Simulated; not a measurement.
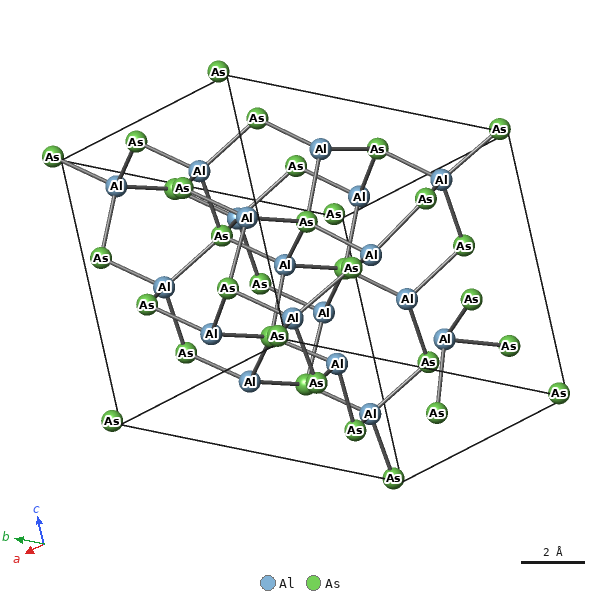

Drawn in the ball-and-stick manner and seen from a general direction. Thin lines show the supercell, with boundary atoms drawn in all their periodic places. The host is AlAs, in a cell of 36 sites, and the cell is neutral.

### How does this supercell depart from the perfect host?

An arsenic vacancy. Around the empty site lie four Al at about 2.1 to 2.3 Å.

Method used: DFT PBE, scalar-relativistic, plane waves, PAW. It ran with a 420 eV plane-wave basis, Brillouin-zone sampling on a 2×2×2 mesh, Gaussian smearing of 0.01 eV, collinear spins.

### Is there a net moment in the defective cell?

Yes, a net moment of 1.0 μB per cell in this solution.

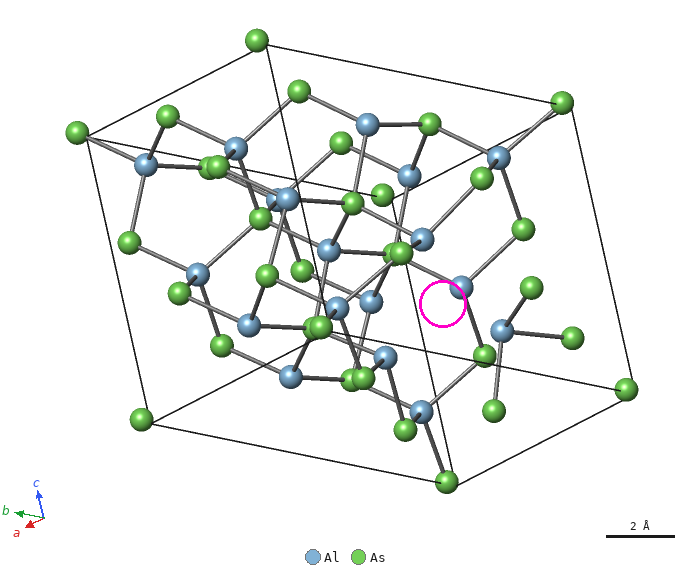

The same cell with a ring at the defect's site.

The atoms were relaxed in the host's cell with DFT PBE, scalar-relativistic, plane waves, PAW.

Timing: the PBE relaxation behind this (35 atoms in its input) needed 6.7 min on 4 threads of Arm Neoverse V2, with a peak memory of 3.3 GiB. The machine was shared, so the time is rough. The program was a development build.
